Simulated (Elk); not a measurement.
# Energy of CsBr along an even scaling of the cell

System: CsBr (Pm-3m, 2 atoms in the cell).
Method: Kohn-Sham DFT of a periodic cell, LDA, APW+lo converged, no spin polarisation (Elk 11.2.3 (patched build)).

The 7 runs differ only in the geometry, by an even scaling of the cell at fixed fractional positions. The structure derives from a Materials Project entry.

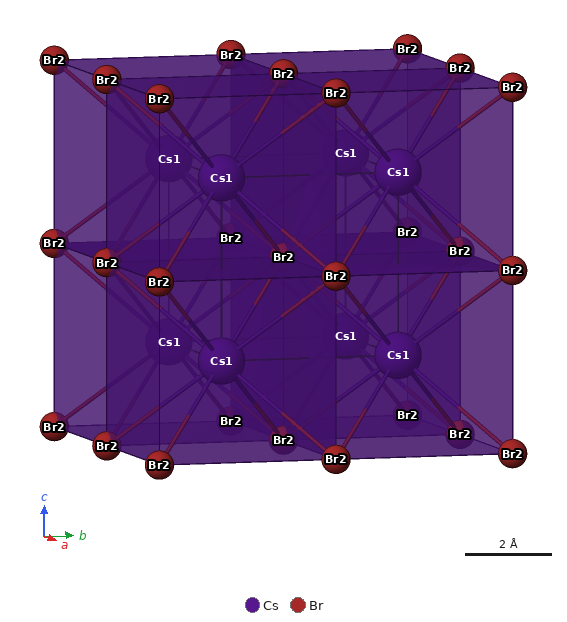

Figure 1. The structure of run 4 (polyhedral view of the cell of the calculation, seen slightly off an axis; polyhedra are completed across the faces of the cell; atoms are numbered from 1 in the order of the input). An atom can appear more than once, as a periodic image.

## Input of run 4
```
tasks
  0

xctype
  3

rgkmax
  10.0

gmaxvr
  20.0

lmaxapw
  10

lmaxo
  8

nrmtscf
  1.5

nxlo
  2

lorbcnd
  .true.

nempty
  8

epspot
  1e-06

epsengy
  1e-05

maxscl
  120

stype
  3

swidth
  0.001837466

tforce
  .true.

sppath
  './'

avec
  8.17424131440 0.00000000000 0.00000000000
  0.00000000000 8.17424131440 0.00000000000
  0.00000000000 0.00000000000 8.17424131440

atoms
  2
  'Cs.in'
  1
  0.0000000000 0.0000000000 0.0000000000   0.000 0.000 0.000
  'Br.in'
  1
  0.5000000000 0.5000000000 0.5000000000   0.000 0.000 0.000

ngridk
  6 6 6
```

Command:
```bash
OMP_NUM_THREADS=2 elk
```

Run 2 has the same physical settings and fractional positions; its lattice vectors (Å) are:
```
   4.267161    0.000000    0.000000
   0.000000    4.267161    0.000000
   0.000000    0.000000    4.267161
```

## Results, with one run withheld

| run | volume per atom (Å³) | free energy per atom, from the lowest run given (meV) | gap on the mesh (eV) |
| --- | --- | --- | --- |
| 1 | 38.040 | 0.00 | 4.26 |
| 2 | 38.850 | ? | ? |
| 3 | 39.659 | 15.22 | 4.11 |
| 4 | 40.468 | 24.67 | 4.03 |
| 5 | 41.278 | 35.10 | 3.95 |
| 6 | 42.087 | 46.39 | 3.88 |
| 7 | 42.896 | 58.37 | 3.81 |

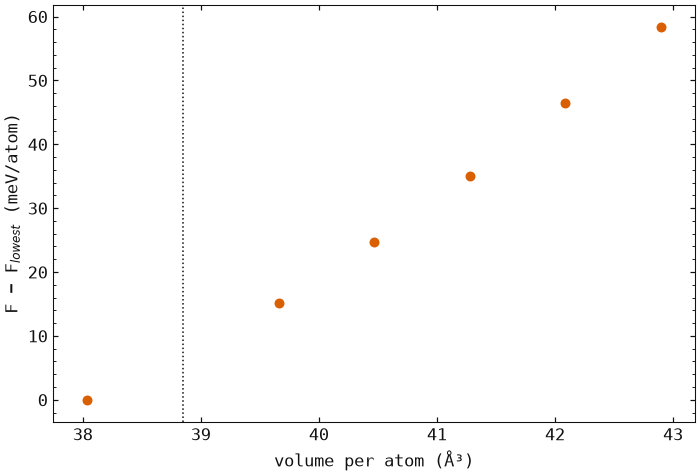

Figure 2. Free energy per atom of the runs given; the dotted line marks run 2.

What should run 2 give?

A cubic polynomial in V^(−2/3) (the Birch–Murnaghan form), fitted to the 6 runs given, misses them by at most 0.01 meV per atom. With x = V^(−2/3) − 0.08454 Å⁻², it reads F = 27.338 − 9118.5 x + 5.118e+05 x² + 4.9993e+06 x³ (meV per atom). At run 2 it gives 6.94 meV per atom, and the run itself gives 6.93. The fit has no minimum inside this range. The gap on the mesh goes, without turning, from 4.26 eV in run 1 to 3.81 eV in run 7; run 2 has 4.18 eV. These are gaps of this functional on this mesh, which can miss the band edges; they aren't the measured gap.

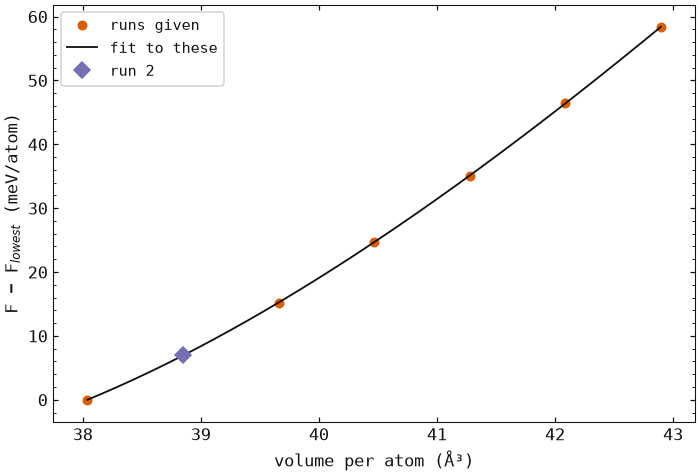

Figure 3. The fit and the withheld run.

## End of the output (run 2)
```
[...]



Charges :
 core                        :    54.00000000
 valence                     :    36.00000000
 interstitial                :    3.500156945
 muffin-tins (core leakage)
  species : 1 (Cs)
   atom 1                    :    53.00898672     (  0.1174798481E-04)
  species : 2 (Br)
   atom 1                    :    33.49085633     (  0.2245178011E-04)
 total in muffin-tins        :    86.49984305
 total calculated charge     :    89.99997497
 total charge                :    90.00000000
 error                       :   0.2503279430E-04

┌──────────────────────────────┐
│ Self-consistent loop stopped │
└──────────────────────────────┘

Wrote STATE.OUT

Forces :
 species :    1 (Cs)
  atom :    1
   Hellmann-Feynman          :     0.00000000    0.00000000    0.00000000
   IBS                       :    -0.00000000    0.00000000    0.00000000
   total force               :     0.00000000    0.00000000    0.00000000
   total magnitude           :     0.00000000
 species :    2 (Br)
  atom :    1
   Hellmann-Feynman          :    -0.00000000    0.00000000    0.00000000
   IBS                       :     0.00000000    0.00000000    0.00000000
   total force               :     0.00000000    0.00000000    0.00000000
   total magnitude           :     0.00000000
```

Time and hardware: 7 timed runs behind this (LDA equation of state; inputs of 2 atoms) took 42 to 50 s of wall time each (median 44 s), on 2 threads of Arm Neoverse V2. The hosts were shared with other jobs, which can slow a run.
